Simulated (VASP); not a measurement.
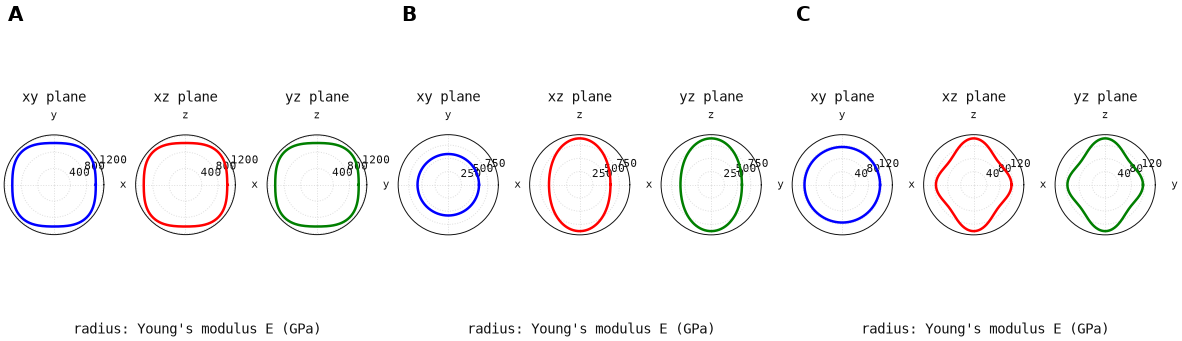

Each panel shows the Young's modulus as a function of direction in the xy, xz and yz planes for one of these solids: C, Fd-3m (No. 227), 5.7 Å³/atom; WC, P-6m2 (No. 187), 10.6 Å³/atom; ZnO, P6_3mc (No. 186), 12.4 Å³/atom.

Computed with VASP 6.6.1: plane-wave DFT, no spin polarisation; elastic constants in Voigt order on the axes of the given cell. Level: PBE.

Match the panels to the solids.

Answer. A is C (E along x, y, z: 1020, 1020, 1020 GPa); B is WC (E along x, y, z: 582, 582, 878 GPa); C is ZnO (E along x, y, z: 115, 115, 142 GPa).

Time and hardware: 3 timed runs behind this (PBE elastic-constant; inputs of 2 to 4 atoms) took 95 s to 11 min of wall time each, on one MPI rank of various AMD EPYC and Intel Xeon processors. The hosts were shared with other jobs.
